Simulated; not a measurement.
**Al24RuN24O4: geometry relaxation (part 5 of 5)**

The same run, continued: Al24RuN24O4 (slab, 53 atoms in the cell); DFT PBE+D3(BJ), scalar-relativistic, plane waves, PAW, no spin polarisation; cutoff 420 eV, 3×2×1 k-mesh, Gaussian smearing of 0.05 eV. The structure derives from an entry of the Crystallography Open Database. The input holds or restrains some coordinates. Forces given for the steps count only the free coordinates. It belongs to a series of runs on one base structure; here: 1 RuO4 a cell, donor, over a hollow N-Al-N site.

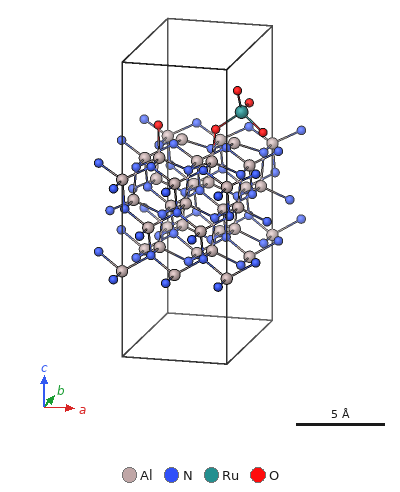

*The geometry at step 23 of the log (ball-and-stick view of the cell of the calculation, with the vacuum cut short, seen slightly off an axis; bonded neighbours outside the cell are drawn too).*

Trajectory as extended XYZ, continued
```
53
Lattice="6.2188 0.0000 0.0000 0.0000 9.9576 0.0000 0.0000 0.0000 26.5633" Properties=species:S:1:pos:R:3:forces:R:3 step=16 energy=-30316.97837
Al    3.1094    9.9498    8.0000   -0.0040  -1.7765   1.9105
Al    3.1094    4.9710    8.0000   -0.0011  -1.7689   1.9024
Al    0.0000    9.9498    8.0000    0.0039  -1.7684   1.8986
Al    0.0000    4.9710    8.0000    0.0003  -1.7839   1.8963
N     3.1094    3.0697    8.0000    0.0012   0.8285   0.2719
N     3.1094    8.0485    8.0000    0.0016   0.8164   0.3176
N     0.0000    3.0697    8.0000   -0.0038   0.8294   0.2630
N     0.0000    8.0485    8.0000   -0.0021   0.8149   0.3190
Al    4.6641    2.4816    8.8976    0.0128   0.9998  -1.4264
Al    4.6641    7.4604    8.8976    0.0021   0.9712  -1.5934
Al    1.5547    2.4816    8.8976   -0.0202   0.9973  -1.4126
Al    1.5547    7.4604    8.8976   -0.0041   0.9746  -1.5897
N     4.6641    0.5803    8.8976    0.0025   0.2885  -1.4376
N     4.6641    5.5591    8.8976   -0.0049   0.3291  -1.4294
N     1.5547    0.5803    8.8976   -0.0051   0.2886  -1.4546
N     1.5547    5.5591    8.8976    0.0029   0.3296  -1.4354
Al    4.6641    9.9498   10.6928   -0.0326  -0.2477   0.4627
Al    4.6641    4.9710   10.6928   -0.0314  -0.4197   0.4653
Al    1.5547    9.9498   10.6928   -0.0068  -0.2625   0.3744
Al    1.5547    4.9710   10.6928    0.0012  -0.4387   0.4620
N     4.6641    3.0697   10.6928   -0.0599   0.0103   0.3728
N     4.6641    8.0485   10.6928   -0.0115   0.0191   0.3723
N     1.5547    3.0697   10.6928   -0.0716   0.0009   0.3705
N     1.5547    8.0485   10.6928   -0.0245   0.0180   0.3331
Al   -0.0053    2.4825   11.5766    0.0117   0.0230   0.0528
Al    0.0000    7.4537   11.5467   -0.0001  -0.0098   0.0085
Al    3.1077    2.4822   11.5745   -0.0193   0.0125   0.0352
Al    3.1077    7.4530   11.5467   -0.0015  -0.0047   0.0109
N     0.0012    0.5836   11.5559    0.0020  -0.0024   0.0025
N    -0.0005    5.5620   11.5600   -0.0024   0.0068  -0.0110
N     3.1062    0.5819   11.5536   -0.0025  -0.0084   0.0088
N     3.1084    5.5630   11.5618    0.0038   0.0039  -0.0134
Al   -0.0001   10.0007   13.4351   -0.0014  -0.0182   0.0033
Al   -0.0117    4.9922   13.4455    0.0063  -0.0140  -0.0074
Al    3.0890   10.0001   13.4322   -0.0033  -0.0071  -0.0194
Al    3.1004    4.9897   13.4520   -0.0080  -0.0144   0.0157
N    -0.0274    3.1004   13.4026   -0.0610  -0.0136  -0.1341
N    -0.0009    8.0964   13.3838   -0.0063   0.0119  -0.0006
N     3.0806    3.1002   13.3899    0.0443  -0.0112  -0.0352
N     3.0950    8.0949   13.3843    0.0026   0.0012   0.0010
Al    1.5301    2.4191   14.1300   -0.1206   0.1825   0.4685
Al    1.5464    7.3469   14.0251   -0.0010  -0.0147   0.0007
Al    4.6258    2.4216   14.1891    0.0140   0.0399  -0.0524
Al    4.6567    7.3655   14.0186    0.0001  -0.0087   0.0033
N     1.5442    0.6323   14.2209    0.0177  -0.0717  -0.0738
N     1.5426    5.5888   14.2208   -0.0014   0.0197  -0.0085
N     4.6529    0.6164   14.1602   -0.0045  -0.0137  -0.0025
N     4.6559    5.6073   14.2092   -0.0009   0.0070   0.0039
Ru    5.6541    3.1802   17.2424   -0.1506   0.1009   0.1126
O     7.1849    3.1156   16.4322    0.1689  -0.1500  -0.4308
O     5.3961    4.6723   18.0247    0.1670  -0.1727  -0.2241
O     5.4778    1.9124   18.3619    0.1050   0.0586  -0.0928
O     4.4568    2.9693   15.9541    0.0966   0.0184   0.1660
53
Lattice="6.2188 0.0000 0.0000 0.0000 9.9576 0.0000 0.0000 0.0000 26.5633" Properties=species:S:1:pos:R:3:forces:R:3 step=20 energy=-30317.48524
Al    3.1094    9.9498    8.0000   -0.0017  -1.7764   1.9184
Al    3.1094    4.9710    8.0000   -0.0005  -1.7641   1.9023
Al    0.0000    9.9498    8.0000    0.0019  -1.7630   1.9002
Al    0.0000    4.9710    8.0000    0.0000  -1.7814   1.9005
N     3.1094    3.0697    8.0000    0.0014   0.8390   0.2440
N     3.1094    8.0485    8.0000    0.0003   0.8195   0.3174
N     0.0000    3.0697    8.0000   -0.0034   0.8347   0.2445
N     0.0000    8.0485    8.0000   -0.0012   0.8134   0.3201
Al    4.6641    2.4816    8.8976    0.0000   1.0012  -1.3340
Al    4.6641    7.4604    8.8976    0.0006   0.9670  -1.5881
Al    1.5547    2.4816    8.8976   -0.0071   1.0063  -1.3241
Al    1.5547    7.4604    8.8976   -0.0025   0.9688  -1.5877
N     4.6641    0.5803    8.8976    0.0085   0.2792  -1.4674
N     4.6641    5.5591    8.8976   -0.0150   0.3383  -1.4538
N     1.5547    0.5803    8.8976   -0.0130   0.2775  -1.4773
N     1.5547    5.5591    8.8976    0.0126   0.3403  -1.4550
Al    4.6641    9.9498   10.6928   -0.0582  -0.2285   0.4185
Al    4.6641    4.9710   10.6928   -0.0327  -0.4911   0.4701
Al    1.5547    9.9498   10.6928    0.0152  -0.2359   0.3694
Al    1.5547    4.9710   10.6928   -0.0001  -0.5033   0.4697
N     4.6641    3.0697   10.6928   -0.1299  -0.0070   0.4068
N     4.6641    8.0485   10.6928   -0.0363   0.0142   0.3607
N     1.5547    3.0697   10.6928   -0.0112   0.0157   0.3251
N     1.5547    8.0485   10.6928   -0.0027   0.0132   0.3426
Al   -0.0017    2.4863   11.5835    0.0390   0.0272   0.1035
Al   -0.0005    7.4525   11.5452   -0.0020   0.0021  -0.0083
Al    3.1035    2.4898   11.5958   -0.0499   0.0244   0.0771
Al    3.1081    7.4494   11.5471    0.0004   0.0016  -0.0027
N     0.0004    0.5843   11.5512   -0.0077  -0.0252   0.0090
N    -0.0008    5.5647   11.5554    0.0004   0.0211   0.0095
N     3.1069    0.5851   11.5489    0.0042  -0.0179   0.0171
N     3.1087    5.5595   11.5645   -0.0017   0.0119   0.0041
Al   -0.0054    9.9951   13.4251    0.0230   0.0173  -0.0225
Al   -0.0111    4.9834   13.4346   -0.0039  -0.0927  -0.0157
Al    3.0916    9.9992   13.4153   -0.0294   0.0094  -0.0157
Al    3.0956    4.9770   13.4604   -0.0014  -0.0801  -0.0057
N    -0.0231    3.0947   13.3892   -0.1200   0.0080  -0.2443
N    -0.0049    8.0934   13.3819   -0.0095  -0.0156   0.0195
N     3.0665    3.0901   13.4226    0.1169   0.0051  -0.1283
N     3.0976    8.0920   13.3829    0.0009  -0.0135   0.0145
Al    1.5117    2.4505   14.2539    0.1213  -0.0904  -0.6509
Al    1.5454    7.3457   14.0200    0.0010   0.0185   0.0028
Al    4.6338    2.4296   14.1898   -0.0030   0.0791  -0.1013
Al    4.6563    7.3568   14.0178   -0.0033   0.0077   0.0011
N     1.5437    0.6367   14.1740    0.0186  -0.1811  -0.1345
N     1.5379    5.5898   14.2163    0.0025   0.0380   0.0051
N     4.6502    0.6183   14.1488    0.0077  -0.0504  -0.0163
N     4.6568    5.5982   14.2077   -0.0098   0.0288   0.0022
Ru    6.0307    3.1866   17.0522   -0.1931   0.2323   0.4718
O     7.4267    2.8694   15.9927    0.1136   0.1261   0.6863
O     5.9950    4.8091   17.5601    0.1091  -0.1180  -0.2253
O     5.9566    2.0900   18.3468    0.1399   0.0593  -0.1277
O     4.6439    2.8891   15.9845    0.0078  -0.0109   0.0539
53
Lattice="6.2188 0.0000 0.0000 0.0000 9.9576 0.0000 0.0000 0.0000 26.5633" Properties=species:S:1:pos:R:3:forces:R:3 step=23 energy=-30317.63398
Al    3.1094    9.9498    8.0000    0.0000  -1.7678   1.9148
Al    3.1094    4.9710    8.0000    0.0000  -1.7872   1.8922
Al    0.0000    9.9498    8.0000    0.0000  -1.7604   1.8987
Al    0.0000    4.9710    8.0000   -0.0001  -1.7905   1.8925
N     3.1094    3.0697    8.0000   -0.0003   0.8398   0.2432
N     3.1094    8.0485    8.0000   -0.0001   0.8145   0.3260
N     0.0000    3.0697    8.0000   -0.0002   0.8364   0.2479
N     0.0000    8.0485    8.0000   -0.0002   0.8074   0.3272
Al    4.6641    2.4816    8.8976   -0.0084   1.0139  -1.3536
Al    4.6641    7.4604    8.8976    0.0022   0.9698  -1.6148
Al    1.5547    2.4816    8.8976    0.0065   1.0144  -1.3544
Al    1.5547    7.4604    8.8976   -0.0028   0.9701  -1.6148
N     4.6641    0.5803    8.8976    0.0156   0.2767  -1.4536
N     4.6641    5.5591    8.8976   -0.0141   0.3458  -1.4190
N     1.5547    0.5803    8.8976   -0.0165   0.2768  -1.4543
N     1.5547    5.5591    8.8976    0.0135   0.3456  -1.4190
Al    4.6641    9.9498   10.6928   -0.0497  -0.2452   0.3471
Al    4.6641    4.9710   10.6928   -0.0240  -0.5119   0.4271
Al    1.5547    9.9498   10.6928    0.0393  -0.2467   0.3428
Al    1.5547    4.9710   10.6928    0.0137  -0.5132   0.4240
N     4.6641    3.0697   10.6928   -0.0706  -0.0032   0.3683
N     4.6641    8.0485   10.6928   -0.0304   0.0053   0.3743
N     1.5547    3.0697   10.6928    0.0358   0.0011   0.3553
N     1.5547    8.0485   10.6928    0.0177   0.0069   0.3683
Al   -0.0004    2.4844   11.5818    0.0000  -0.0082  -0.0196
Al   -0.0002    7.4535   11.5432   -0.0013   0.0124  -0.0039
Al    3.1078    2.4876   11.5931    0.0032  -0.0014  -0.0048
Al    3.1089    7.4489   11.5457    0.0025   0.0101  -0.0040
N    -0.0002    0.5805   11.5499    0.0005   0.0008  -0.0004
N    -0.0001    5.5677   11.5550   -0.0025  -0.0068   0.0187
N     3.1091    0.5819   11.5475   -0.0008   0.0003  -0.0031
N     3.1090    5.5598   11.5661    0.0041   0.0014   0.0155
Al   -0.0018    9.9885   13.4218   -0.0054   0.0105   0.0138
Al   -0.0029    4.9751   13.4247    0.0033  -0.0400  -0.0066
Al    3.1061    9.9934   13.4085    0.0034   0.0025   0.0054
Al    3.1061    4.9664   13.4561   -0.0044  -0.0192  -0.0043
N    -0.0066    3.0912   13.3740    0.0100   0.0168  -0.0034
N    -0.0014    8.0862   13.3846   -0.0019  -0.0136   0.0021
N     3.1016    3.0862   13.4111    0.0030   0.0076  -0.0151
N     3.1060    8.0848   13.3845    0.0024  -0.0128   0.0035
Al    1.5408    2.4375   14.2135   -0.0265   0.0066   0.0446
Al    1.5515    7.3441   14.0198    0.0023   0.0219  -0.0035
Al    4.6631    2.4330   14.2038    0.0100   0.0053   0.0405
Al    4.6623    7.3483   14.0197    0.0008   0.0202  -0.0061
N     1.5544    0.6227   14.1512    0.0019  -0.0133  -0.0087
N     1.5464    5.5845   14.2111    0.0106   0.0129  -0.0068
N     4.6589    0.6185   14.1514    0.0022  -0.0158  -0.0198
N     4.6661    5.5881   14.2071   -0.0097   0.0067   0.0037
Ru    6.1743    3.3975   17.0008    0.0380  -0.1966  -0.1246
O     7.5851    2.8808   16.0230   -0.1925   0.0836   0.1443
O     6.1730    5.0905   17.1108    0.0090  -0.0221  -0.1007
O     6.1569    2.5700   18.4835    0.0150   0.1589  -0.1657
O     4.7725    2.8888   16.0094    0.1959   0.0730   0.1428
53
Lattice="6.2188 0.0000 0.0000 0.0000 9.9576 0.0000 0.0000 0.0000 26.5633" Properties=species:S:1:pos:R:3:forces:R:3 step=27 energy=-30317.72010
Al    3.1094    9.9498    8.0000    0.0000  -1.7663   1.9067
Al    3.1094    4.9710    8.0000   -0.0001  -1.8251   1.8683
Al    0.0000    9.9498    8.0000    0.0000  -1.7598   1.8950
Al    0.0000    4.9710    8.0000    0.0001  -1.8227   1.8746
N     3.1094    3.0697    8.0000    0.0000   0.8410   0.2573
N     3.1094    8.0485    8.0000    0.0000   0.7949   0.3496
N     0.0000    3.0697    8.0000    0.0000   0.8387   0.2635
N     0.0000    8.0485    8.0000    0.0000   0.7867   0.3507
Al    4.6641    2.4816    8.8976   -0.0127   1.0295  -1.4216
Al    4.6641    7.4604    8.8976   -0.0006   0.9889  -1.6913
Al    1.5547    2.4816    8.8976    0.0128   1.0295  -1.4213
Al    1.5547    7.4604    8.8976    0.0007   0.9889  -1.6913
N     4.6641    0.5803    8.8976    0.0164   0.2729  -1.4189
N     4.6641    5.5591    8.8976   -0.0206   0.3583  -1.3310
N     1.5547    0.5803    8.8976   -0.0163   0.2729  -1.4189
N     1.5547    5.5591    8.8976    0.0208   0.3583  -1.3312
Al    4.6641    9.9498   10.6928   -0.0369  -0.2021   0.3299
Al    4.6641    4.9710   10.6928   -0.0203  -0.5347   0.3362
Al    1.5547    9.9498   10.6928    0.0380  -0.2014   0.3307
Al    1.5547    4.9710   10.6928    0.0218  -0.5359   0.3359
N     4.6641    3.0697   10.6928   -0.0485   0.0368   0.4181
N     4.6641    8.0485   10.6928   -0.0315   0.0011   0.3901
N     1.5547    3.0697   10.6928    0.0503   0.0359   0.4193
N     1.5547    8.0485   10.6928    0.0335   0.0017   0.3892
Al    0.0000    2.4814   11.5802    0.0010   0.0058   0.0147
Al    0.0001    7.4605   11.5392   -0.0005  -0.0007  -0.0051
Al    3.1095    2.4835   11.5903   -0.0012   0.0069   0.0116
Al    3.1094    7.4556   11.5428    0.0000   0.0020   0.0001
N     0.0000    0.5796   11.5512    0.0004  -0.0080  -0.0062
N     0.0001    5.5719   11.5559   -0.0021   0.0066   0.0021
N     3.1095    0.5806   11.5489   -0.0008  -0.0093  -0.0043
N     3.1094    5.5633   11.5723    0.0020   0.0041   0.0164
Al    0.0003   10.0016   13.4281   -0.0035   0.0215   0.0038
Al    0.0002    4.9736   13.4049    0.0041  -0.0525  -0.0426
Al    3.1097   10.0059   13.4155   -0.0016   0.0136   0.0053
Al    3.1101    4.9578   13.4485   -0.0031  -0.0698  -0.0090
N     0.0003    3.0923   13.3768   -0.0015   0.0198   0.0094
N     0.0005    8.0952   13.3799   -0.0018  -0.0318   0.0088
N     3.1099    3.0830   13.4114    0.0024   0.0268  -0.0064
N     3.1095    8.0930   13.3816    0.0040  -0.0413   0.0070
Al    1.5488    2.4277   14.2158   -0.0030   0.0055   0.0013
Al    1.5532    7.3691   14.0153    0.0036   0.0490  -0.0085
Al    4.6710    2.4273   14.2161   -0.0010   0.0072   0.0079
Al    4.6664    7.3695   14.0154   -0.0071   0.0523  -0.0103
N     1.5575    0.6163   14.1697   -0.0046  -0.0208   0.0000
N     1.5508    5.6011   14.1873    0.0113   0.0173  -0.0050
N     4.6616    0.6158   14.1704    0.0108  -0.0190  -0.0018
N     4.6690    5.6016   14.1872   -0.0156   0.0152  -0.0029
Ru    6.2195    3.6725   16.8422   -0.0019   0.0377   0.2743
O     7.6305    2.9612   16.0057   -0.0401   0.0592   0.0240
O     6.2192    5.3290   16.4262    0.0017  -0.2398   0.0504
O     6.2205    3.3274   18.5060   -0.0004   0.0998  -0.3382
O     4.8076    2.9617   16.0071    0.0413   0.0549   0.0126
53
Lattice="6.2188 0.0000 0.0000 0.0000 9.9576 0.0000 0.0000 0.0000 26.5633" Properties=species:S:1:pos:R:3:forces:R:3 step=31 energy=-30317.72352
Al    3.1094    9.9498    8.0000    0.0000  -1.7658   1.9061
Al    3.1094    4.9710    8.0000    0.0000  -1.8277   1.8658
Al    0.0000    9.9498    8.0000    0.0000  -1.7591   1.8951
Al    0.0000    4.9710    8.0000    0.0000  -1.8257   1.8732
N     3.1094    3.0697    8.0000    0.0000   0.8412   0.2595
N     3.1094    8.0485    8.0000    0.0000   0.7930   0.3514
N     0.0000    3.0697    8.0000    0.0000   0.8392   0.2654
N     0.0000    8.0485    8.0000    0.0000   0.7846   0.3529
Al    4.6641    2.4816    8.8976   -0.0121   1.0291  -1.4264
Al    4.6641    7.4604    8.8976   -0.0014   0.9910  -1.6977
Al    1.5547    2.4816    8.8976    0.0121   1.0291  -1.4265
Al    1.5547    7.4604    8.8976    0.0014   0.9910  -1.6978
N     4.6641    0.5803    8.8976    0.0156   0.2720  -1.4164
N     4.6641    5.5591    8.8976   -0.0231   0.3596  -1.3232
N     1.5547    0.5803    8.8976   -0.0156   0.2720  -1.4164
N     1.5547    5.5591    8.8976    0.0231   0.3596  -1.3230
Al    4.6641    9.9498   10.6928   -0.0396  -0.1968   0.3291
Al    4.6641    4.9710   10.6928   -0.0302  -0.5366   0.3242
Al    1.5547    9.9498   10.6928    0.0394  -0.1969   0.3291
Al    1.5547    4.9710   10.6928    0.0300  -0.5364   0.3246
N     4.6641    3.0697   10.6928   -0.0475   0.0401   0.4374
N     4.6641    8.0485   10.6928   -0.0372  -0.0015   0.3906
N     1.5547    3.0697   10.6928    0.0473   0.0403   0.4374
N     1.5547    8.0485   10.6928    0.0370  -0.0016   0.3906
Al    0.0000    2.4814   11.5813   -0.0004   0.0016  -0.0021
Al    0.0000    7.4611   11.5386   -0.0001   0.0012  -0.0014
Al    3.1094    2.4834   11.5909    0.0004  -0.0002  -0.0028
Al    3.1094    7.4558   11.5429    0.0003   0.0012  -0.0029
N     0.0000    0.5796   11.5509   -0.0001   0.0006   0.0019
N     0.0000    5.5726   11.5548    0.0002  -0.0011   0.0032
N     3.1094    0.5803   11.5492    0.0002   0.0005   0.0015
N     3.1094    5.5632   11.5741    0.0000  -0.0022   0.0033
Al   -0.0001   10.0048   13.4281    0.0011   0.0003  -0.0007
Al    0.0000    4.9727   13.4006    0.0000   0.0050  -0.0027
Al    3.1094   10.0086   13.4171    0.0006   0.0030   0.0004
Al    3.1095    4.9544   13.4490   -0.0003   0.0055  -0.0007
N    -0.0001    3.0930   13.3787   -0.0002   0.0003  -0.0015
N     0.0000    8.0966   13.3786   -0.0004   0.0048  -0.0056
N     3.1094    3.0826   13.4126   -0.0010  -0.0013   0.0028
N     3.1094    8.0940   13.3807    0.0000   0.0052  -0.0045
Al    1.5481    2.4264   14.2186    0.0015  -0.0054  -0.0032
Al    1.5529    7.3765   14.0146   -0.0001   0.0010   0.0014
Al    4.6705    2.4262   14.2186    0.0004  -0.0039  -0.0039
Al    4.6659    7.3766   14.0146    0.0006   0.0010   0.0011
N     1.5567    0.6145   14.1740    0.0043  -0.0009   0.0001
N     1.5504    5.6065   14.1833    0.0034  -0.0037  -0.0069
N     4.6621    0.6144   14.1742   -0.0059  -0.0021  -0.0002
N     4.6685    5.6065   14.1835   -0.0037  -0.0034  -0.0079
Ru    6.2187    3.6871   16.8352    0.0017  -0.0056  -0.0090
O     7.6307    2.9737   16.0054    0.0083   0.0053   0.0059
O     6.2185    5.3306   16.3862    0.0008  -0.0004  -0.0003
O     6.2187    3.3878   18.4995   -0.0003  -0.0038   0.0231
O     4.8069    2.9738   16.0052   -0.0102   0.0039   0.0065
```

Summary

```json
{"quantity": "outcome", "value": "converged under the restraints of the input"}
{"quantity": "electrons treated", "value": "232"}
{"quantity": "free energy", "value": "−30317.7235 eV"}
{"quantity": "work function, top face", "value": "5.80 eV"}
{"quantity": "work function, bottom face", "value": "4.90 eV"}
{"quantity": "Fermi energy", "value": "−0.933 eV"}
{"quantity": "gap on the k-point mesh", "value": "0.08 eV"}
{"quantity": "final volume", "value": "1644.92 Å³"}
{"quantity": "work function (upper face)", "value": "5.80 eV"}
{"quantity": "largest force (length of the vector) at the end, held atoms and coordinates included", "value": "2.616 eV/Å"}
{"quantity": "hardware", "value": "4 threads of Arm Neoverse V2, 24 GiB of memory available, shared host"}
{"quantity": "wall time", "value": "34 min (CPU time 1.8 h)"}
{"quantity": "peak memory", "value": "4.2 GiB"}
```

Notes

The program warns: the exchange-correlation potential is rough where the density is thin.
